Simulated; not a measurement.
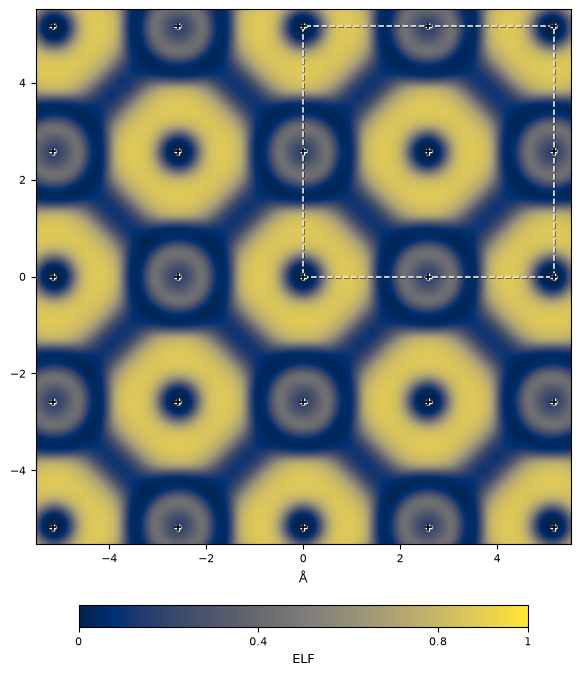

The electron localisation function on a plane through atoms (crosses mark nuclei in the plane).

Method: Kohn-Sham DFT of a periodic cell, HSE06, built-in PAW.

Candidates:
A. Sb, a = 3.13 Å, b = 3.13 Å, c = 5.39 Å, α = 90.00°, β = 90.00°, γ = 90.00°. Space group I4/mmm; a cell that goes back to a database of computed crystals (as listed there, or changed since), not necessarily the ambient phase.
B. MgS, a = 5.17 Å, b = 5.17 Å, c = 5.17 Å, α = 90.00°, β = 90.00°, γ = 90.00°. Space group Fm-3m.
C. Cu, a = 2.89 Å, b = 2.89 Å, c = 2.75 Å, α = 90.00°, β = 90.00°, γ = 90.00°. Space group I4/mmm; a cell that goes back to a database of computed crystals (as listed there, or changed since), not necessarily the ambient phase; computed pressure about 7 GPa in this cell.

> Which candidate gave the map?

Candidate B: MgS on the (001) plane of the conventional cell, which holds S and Mg. Mg–S (2.58 Å): the ELF peaks at about 0.90 in the valence shell of S, 0.9 Å from its nucleus, and falls to about 0.05 next to Mg (a largely ionic contact).

Cost: 3 timed runs behind this (HSE06 single point) took 18 to 20 s of wall time each, on one NVIDIA H100 GPU, with 2 threads of AMD EPYC 7R13 (Zen 3). The hosts were shared, and the program was a development build.
